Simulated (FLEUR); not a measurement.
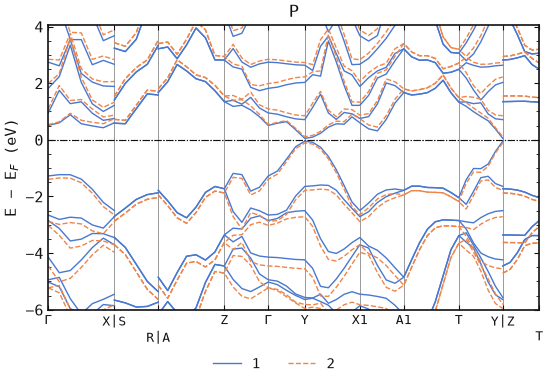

Band structures of P, space group Cmce (No. 64), 4 atoms in the primitive cell (a = 5.71 Å, b = 5.71 Å, c = 4.54 Å, α = 90.00°, β = 90.00°, γ = 146.44°), by two methods on the same cell. Each is counted from its own Fermi level.

> Which curve is which? The methods: r2SCAN, PW91.

1 is PW91; 2 is r2SCAN. PW91 gives a gap of 0.10 eV along the path and r2SCAN gives a gap of 0.22 eV along the path.

Settings. PW91: all-electron, no spin polarisation, no spin-orbit coupling, 8×8×6 k mesh, Fermi-Dirac smearing of 0.05 eV (FLEUR MaX-R8.1 (later development tree)). r2SCAN: all-electron, no spin polarisation, no spin-orbit coupling, 8×8×6 k mesh, Fermi-Dirac smearing of 0.05 eV (FLEUR MaX-R8.1 (later development tree)).

In reduced coordinates of the cell that was run, X is (0.273, 0.273, 0), S is (0, 0.5, 0), R is (0, 0.5, 0.5), A is (0.273, 0.273, 0.5), Z is (0, 0, 0.5), Y is (−0.5, 0.5, 0), X1 is (−0.273, 0.727, 0), A1 is (−0.273, 0.727, 0.5) and T is (−0.5, 0.5, 0.5). LDA, GGA and most meta-GGA functionals understate gaps. r2SCAN: the meta-GGA is that of a development version, with a GGA for the radial functions and cores and without core tails.

Wall times with 4 atoms in the input: PW91 band structure, 5.8 min; r2SCAN band structure, 20 min. They ran on one thread of Arm Neoverse V1. Launch command: `inpgen -f crystal.txt -profile fastHighL; fleur_MPI; fleur_MPI (bands)`. Each time covers all that its run computed. The hosts were shared, so the times are rough.
